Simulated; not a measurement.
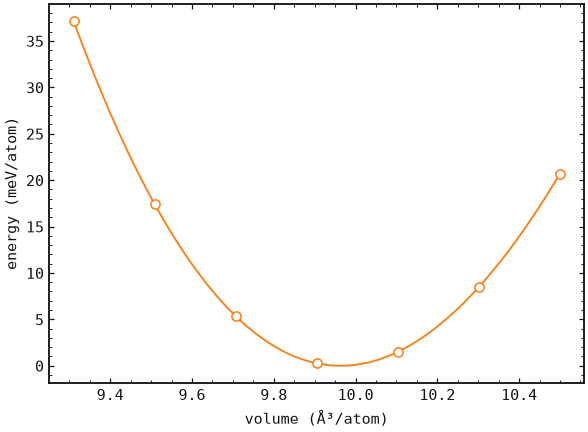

The picture above shows the energy against volume for HfB₂, space group P6/mmm (No. 191).

Cell as given: a = 3.140 Å, b = 3.140 Å, c = 3.480 Å, α = 90.00°, β = 90.00°, γ = 120.00°; 3 atoms.

Method: all-electron LAPW DFT, no spin polarisation; energies at scaled volumes of the given cell, shape and fractions fixed, counted from the fit's minimum, third-order Birch-Murnaghan fit. Level: PBE.

- k mesh: 10×10×8
- occupations: Fermi–Dirac
- smearing width: 0.05 eV
- potentials: all electron LAPW, scalar relativistic
- program settings: basis error eV/atom 0.001

This calculation gives: equilibrium volume 9.96 Å³/atom and bulk modulus 250 GPa.

Now Hf is replaced by Nb on all its sites, which gives NbB₂ in the same structure. Predict the effect.

The equilibrium volume falls from 9.96 to 9.28 Å³/atom (−6.8 %) and the bulk modulus rises from 250 to 288 GPa (+15 %).

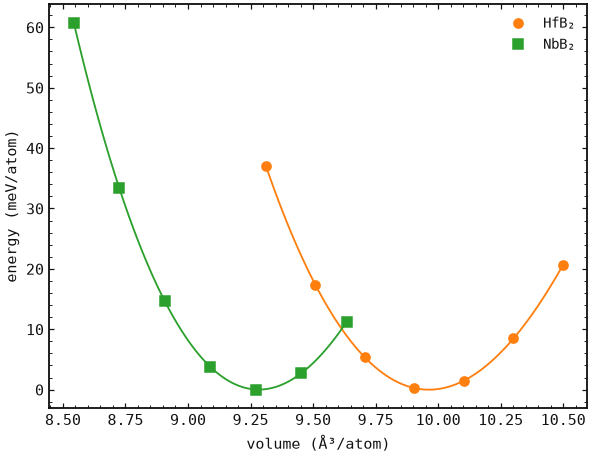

The two results together.

For both, limits of the calculation: shape and atomic fractions are frozen while scaling, which makes layered, chain and framework solids too stiff.

V0 and the bulk modulus come from third-order Birch–Murnaghan fits.

Run times: of two timed runs behind this (PBE equation of state; inputs of 3 atoms), the shorter took 37 s of wall time and the longer 50 s, on 2 threads of Arm Neoverse V1 or Intel Xeon 6975P-C (Granite Rapids). The hosts were shared, so the times are rough. The program was a development build.
